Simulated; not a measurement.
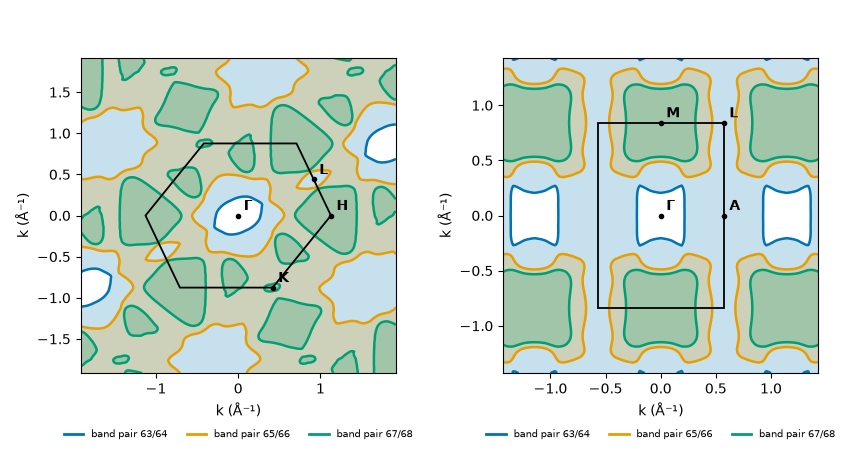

BiPt (P6_3/mmc): cuts through the Fermi surface in the plane through Γ, H and L and the plane through Γ, A and M, filled states shaded.

Method: DFT PBE, spin-orbit coupling, plane waves, PAW; levels and slopes on a dense k mesh at the converged density. Non-magnetic. With an inversion centre and no moment every band is doubly degenerate; a pair is shown and named once. Mesh 18×18×12, interpolated with the band slopes. Unrelaxed database geometry (residual pressure 8 GPa).

For each band, say where it is filled and where empty.

| band | Γ | A | K | H | M | L |
| --- | --- | --- | --- | --- | --- | --- |
| band pair 63/64 | empty | filled | filled | filled | filled | filled |
| band pair 65/66 | empty | empty | filled | filled | filled | empty |
| band pair 67/68 | empty | empty | filled | filled | filled | empty |

Timing: the run behind this (4 atoms in its input) took 21 min (wall time) on one thread of Arm Neoverse N1, with a peak memory of 1.6 GiB. The host was shared, so the time is rough. The program was a development build.
